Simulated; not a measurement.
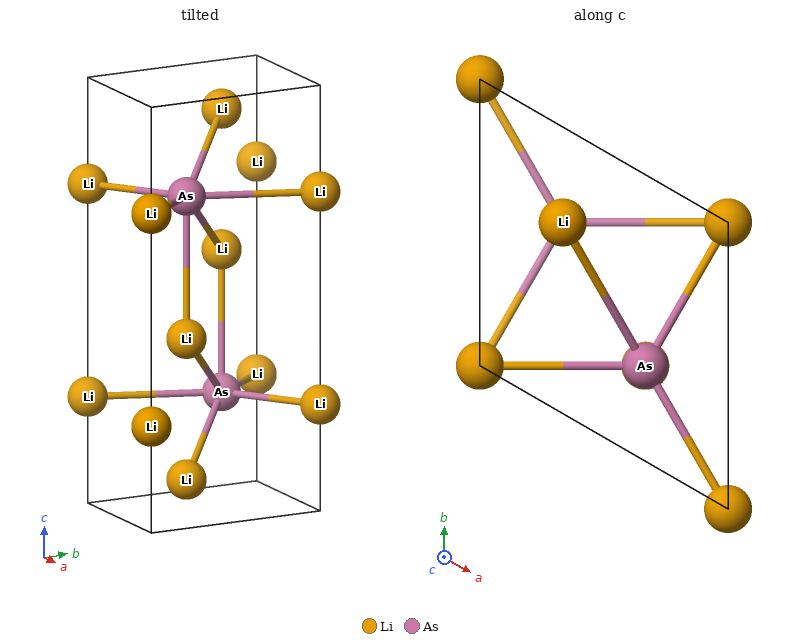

A ball-and-stick rendering, viewed slightly off an axis and along the c axis. The conventional unit cell is drawn as a box.

Li₃As, space group P6_3/mmc (No. 194), a = 4.352 Å, b = 4.352 Å, c = 7.773 Å, α = 90.00°, β = 90.00°, γ = 120.00°. Origin of the cell: a structure listed in the Materials Project. Earlier steps of the study may have refined or changed the cell and positions. A calculation with the program used it as input.

This one geometry was computed with an electronic-structure code (DFT, plane waves, PAW) at six levels of theory: PBE with spin-orbit coupling, LC-wPBE, PBE, dielectric-dependent PBE0 (fraction 1/eps_inf of PBE), LDA and r2SCAN. It was relaxed beforehand with r2SCAN.

Which level gives the highest pressure at this volume, and what does that say about its equilibrium volume?

Answer. Highest: PBE with spin-orbit coupling (0.3 GPa), PBE (0.3 GPa), dielectric-dependent PBE0 (fraction 1/eps_inf of PBE) (0.0 GPa) and r2SCAN (0.0 GPa), which points to the largest equilibrium volume. Lowest, with the smallest volume: LDA (-2.3 GPa). Levels within 0.5 GPa of each other can't be told apart.

How does the band gap change with the level of theory?

Answer. PBE with spin-orbit coupling: a gap of 0.55 eV, indirect; LDA: a gap of 0.59 eV, indirect; PBE: a gap of 0.64 eV, indirect; r2SCAN: a gap of 1.05 eV, indirect; dielectric-dependent PBE0 (fraction 1/eps_inf of PBE): a gap of 1.24 eV, indirect; LC-wPBE: a gap of 5.06 eV, indirect.

Collect the results in a table.

Answer.
| level | cutoff (eV) | k-mesh of the run's cell | gap (eV) | pressure (GPa) |
| --- | --- | --- | --- | --- |
| PBE with spin-orbit coupling | 420 | 12×12×4 | 0.55 | 0.3 |
| LC-wPBE | 420 | 6×6×2 | 5.06 | -1.2 |
| PBE | 420 | 12×12×4 | 0.64 | 0.3 |
| dielectric-dependent PBE0 (fraction 1/eps_inf of PBE) | 420 | 6×6×2 | 1.24 | 0.0 |
| LDA | 420 | 12×12×4 | 0.59 | -2.3 |
| r2SCAN | 500 | 12×12×4 | 1.05 | 0.0 |

Gaps are taken on the k-mesh, the band path or extra points of each run.

Run times: 6 timed runs behind this (inputs of 8 atoms) needed 11 s to 4.4 min of wall time each (median 22 s), on 2 threads of AMD EPYC 7R13 (Zen 3), plus one NVIDIA H100 GPU for 3 of the runs. Among them: LDA single point, 11 s on 2 threads; PBE band structure, 14 s on 2 threads; r2SCAN single point, 16 s on 2 threads; LC-wPBE single point, 2.6 min on one NVIDIA H100 GPU, with 2 threads. Each time covers all that its run computed. The hosts were shared with other jobs. The program was a development build.
